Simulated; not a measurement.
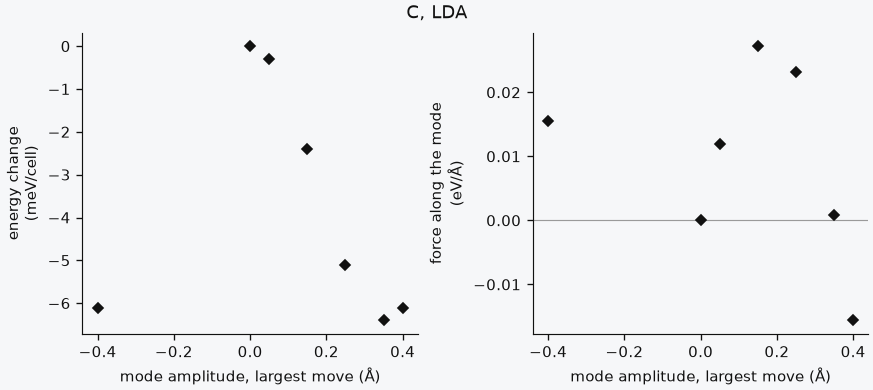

Plotted: energy change and force along the mode against mode amplitude for C, space group Fmmm (No. 69).

Starting cell:
```
CELL_PARAMETERS angstrom
1.22278 2.11665 0.00000
1.22278 -2.11665 0.00000
0.00000 0.00000 -6.71950
ATOMIC_POSITIONS crystal
C 0.16671 0.83329 0.00000
C 0.66671 0.33329 0.50000
C 0.83329 0.16671 0.00000
C 0.33329 0.66671 0.50000
```

Displacement pattern for amplitude 1 (x, y, z for each atom, in the order of the cell):
| atom | x | y | z |
| --- | --- | --- | --- |
| C1 | 0.00 | 1.00 | 0.00 |
| C2 | 0.00 | −1.00 | 0.00 |
| C3 | 0.00 | 1.00 | 0.00 |
| C4 | 0.00 | −1.00 | 0.00 |

Computed with an electronic-structure code: a normal mode of the cell frozen into a crystal at growing amplitude, by plane-wave density functional theory with PAW datasets, free energies less that of the undisturbed cell; scalar-relativistic. Level: LDA, no spin polarisation.

wave cutoff 420 eV; k mesh 16×16×6; occupations Gaussian; smearing width 0.03 eV; k shift (0, 0, 0) (mesh steps); start relaxed.

The points at mode amplitude −0.3, −0.1, 0.2 and 0.4 follow from computed ones by symmetry.

The points at mode amplitude −0.30 Å, −0.20 Å, −0.10 Å, 0.10 Å, 0.20 Å and 0.30 Å are left out of the plot. What values does the calculation give there?

| mode amplitude, largest move (Å) | energy change (meV/cell) | force along the mode (eV/Å) |
| --- | --- | --- |
| −0.30 | −6.0 | −0.0138 |
| −0.20 | −3.8 | −0.0276 |
| −0.10 | −1.2 | −0.0218 |
| 0.10 | −1.2 | 0.0218 |
| 0.20 | −3.8 | 0.0276 |
| 0.30 | −6.0 | 0.0138 |

Time and hardware: 9 of the runs behind this (LDA single point; inputs of 4 atoms) needed 3 to 5.1 s of wall time each (median 4 s), on 2 threads of Intel Xeon at 2.7 GHz. Launch command: `dft run input.yaml --threads 2 --pin off --max-ram 5120MiB --backend cpu --events-out ev --progress --plain --runs-dir out`. The hosts were shared, and the program was a development build.
